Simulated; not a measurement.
MoS₂: space group R3m (No. 160), a = 3.175 Å, b = 3.175 Å, c = 18.585 Å, α = 90.00°, β = 90.00°, γ = 120.00°. Origin: coordinates from a relaxation with DFT, r2SCAN+rVV10, plane waves, PAW. Forms under 0.4 % of the area are left out. Forms are taken in the Laue class: a face and its opposite count as one form.

Question: Estimate the growth shape by the BFDH rule (face distance proportional to 1/d, absences counted).

Answer: The forms computed, by share of the surface:

```csv
form,faces,d (Å),share of area (%)
{003},2,6.195,50.2
{101},6,2.720,33.6
{012},6,2.637,16.2
```

The crystal is plate-like. Widths along a, b and c stand as 1.00 : 1.00 : 0.38.

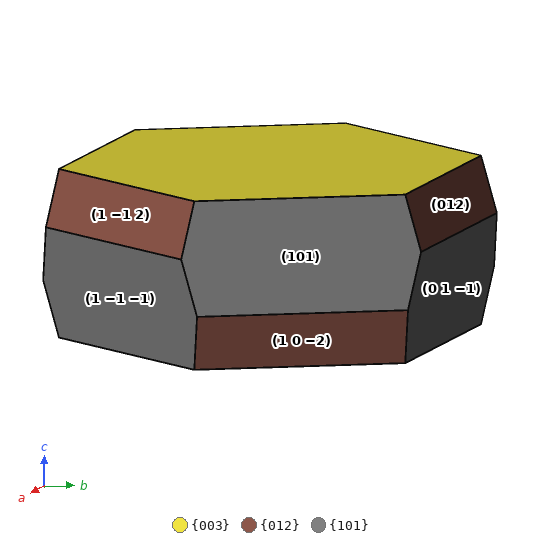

The computed shape, faces indexed. The rule is geometric and ignores bonding and growth conditions.

Timing: the r2SCAN+rVV10 relaxation behind this (3 atoms in its input) took 44 s on 2 threads of AMD EPYC 7R13 (Zen 3), with a peak memory of 0.75 GiB. The host was shared, so the time is rough. The program was a development build.
